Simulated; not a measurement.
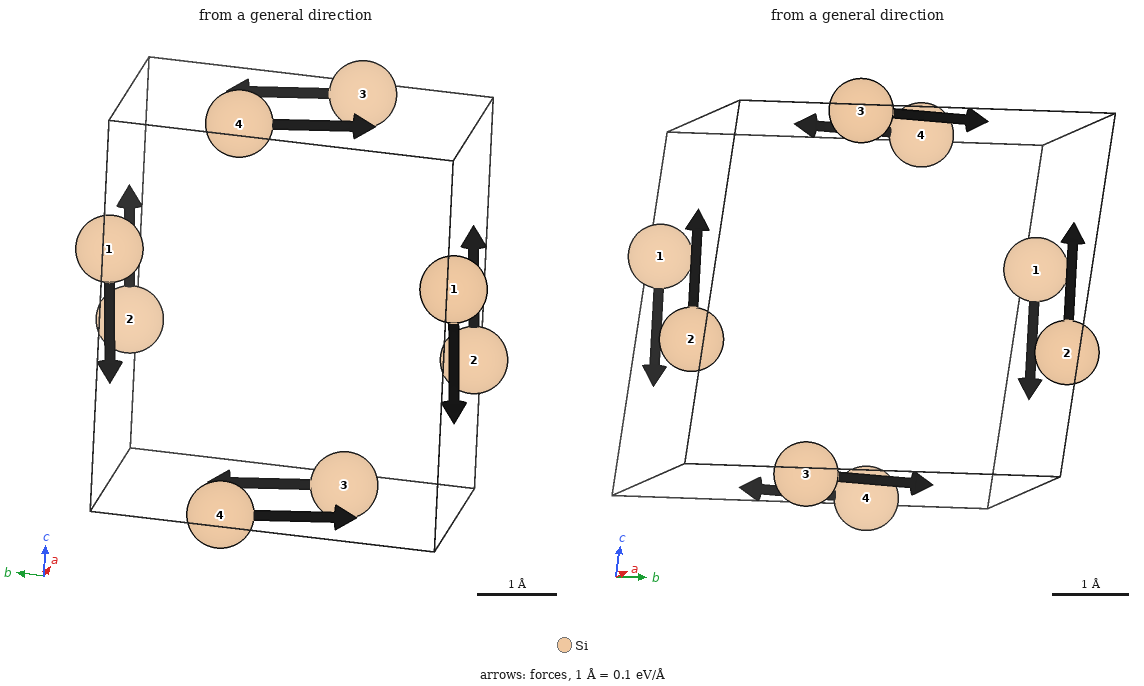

Spheres-only representation of a periodic structure, projected from two general directions. One cell (the run's own, in a reduced setting) is framed, with atoms on its boundary repeated. The arrows are the computed forces on the atoms.

System: Si. The numbers come from an electronic-structure code, DFT LDA, scalar-relativistic, plane waves, PAW, using plane-wave cutoff 420 eV, k-points about 0.19 Å⁻¹ apart, Gaussian smearing of 0.03 eV, no spin polarisation.

**Has this structure been optimised to equilibrium?**

No. The atoms still feel forces of up to about 0.14 eV/Å, above a usual threshold of 0.01 to 0.03 eV/Å.

**Which atom feels the largest force?**

All Si atoms, about 0.14 eV/Å.

The structure was taken from a structure listed in the Materials Project. The cell was then strained or its atoms displaced on purpose. A calculation with the program used it as input.

Timing: the LDA single point behind this (4 atoms in its input) needed 3 s (wall time) on 2 threads of Intel Xeon Platinum 8375C (Ice Lake), with a peak memory of 0.42 GiB. The host was shared with other jobs. The program was a development build.
